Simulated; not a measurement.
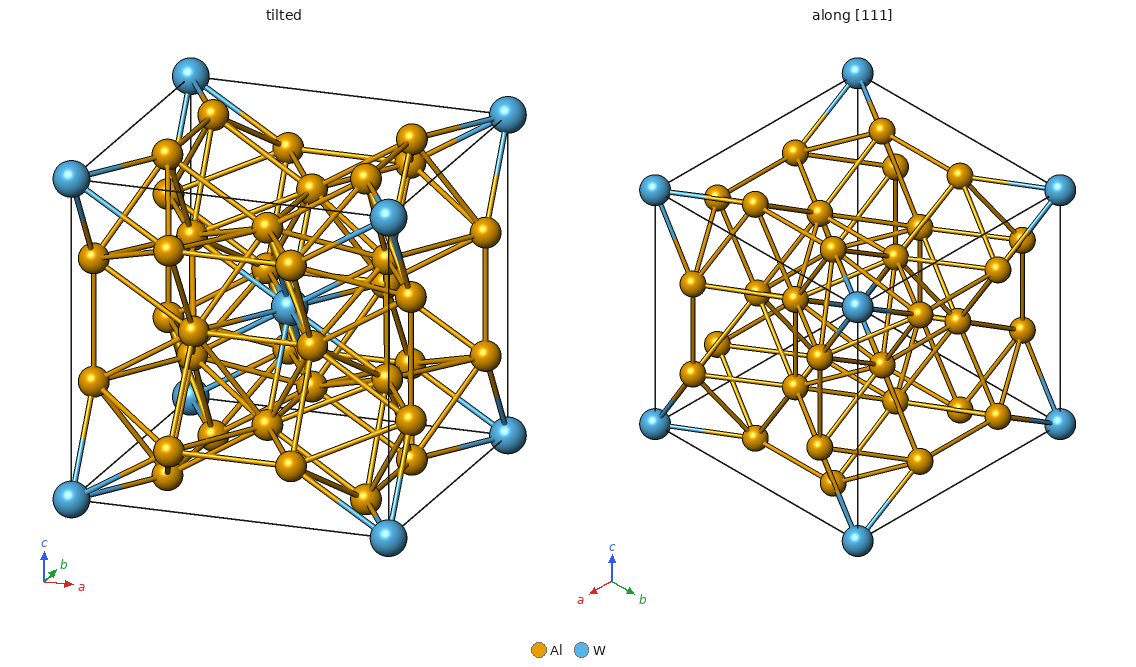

The structure above is drawn in ball-and-stick style and viewed slightly off an axis and along [111]. Thin lines show the conventional unit cell, with boundary atoms drawn in all their periodic places. Cell: a = 7.531 Å, b = 7.531 Å, c = 7.531 Å, α = 90.00°, β = 90.00°, γ = 90.00°.

Describe the crystal.

The stoichiometry is Al12W. The atoms follow space group Im-3 (No. 204); the Bravais lattice is body-centred cubic. The cell comprises 2 formula units: 24 Al, 2 W. The coordination, counted out to bonding distance, is Al 11 and W 12.

The structure was taken from a structure listed in the Materials Project. Earlier steps of the study may have refined or changed the cell and positions. An electronic-structure calculation with the program was run on it.

The run behind this (13 atoms in its input) took 23 s of wall time on one thread of AMD EPYC 9R45 (Zen 5), with a peak memory of 1 GiB. The host was shared, and the program was a development build.
